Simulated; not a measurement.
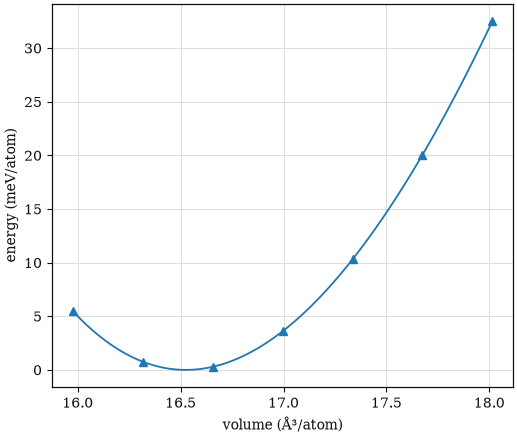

The picture above shows the energy against volume for SrO, space group P6_3/mmc (No. 194).

Structure:
```xyz
4
Lattice="3.5533 0.0000 0.0000 -1.7766 3.0772 0.0000 0.0000 0.0000 6.2173" Properties=species:S:1:pos:R:3 pbc="T T T"
Sr    1.7766    1.0257    4.6630
Sr    0.0000    2.0515    1.5543
O     0.0000    0.0000    3.1087
O     0.0000    0.0000    0.0000
```

Method: all-electron LAPW DFT, no spin polarisation; energies at scaled volumes of the given cell, shape and fractions fixed, counted from the fit's minimum, third-order Birch-Murnaghan fit. Level: PBEsol.

- k mesh: 9×9×5
- occupations: Fermi–Dirac
- smearing width: 0.05 eV
- potentials: all electron LAPW, scalar relativistic
- program settings: basis error eV/atom 0.002

This calculation gives: equilibrium volume 16.52 Å³/atom and bulk modulus 90.6 GPa.

Now Sr is replaced by Ba on all its sites, which gives BaO in the same structure. The second calculation uses k mesh 8×8×4. Predict the effect.

The equilibrium volume rises from 16.52 to 19.88 Å³/atom (+20 %) and the bulk modulus falls from 90.6 to 76.6 GPa (−15 %).

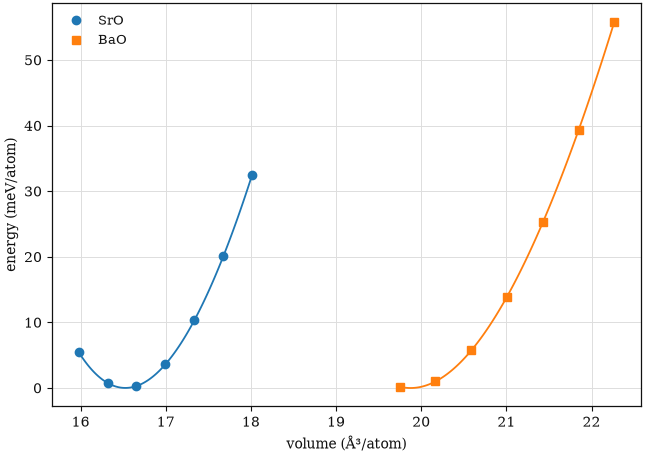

The two results together.

For both, limits of the calculation: the atomic fractions, and in a volume scan the shape, are frozen while scaling, which makes layered, chain and framework solids too stiff.

V0 and the bulk modulus come from third-order Birch–Murnaghan fits.

Timing: of two timed runs behind this (PBEsol equation of state; inputs of 4 atoms), the shorter took 80 s of wall time and the longer 86 s, on 2 threads of Arm Neoverse V1 or Intel Xeon at 2.7 GHz. The hosts were shared with other jobs. The program was a development build.
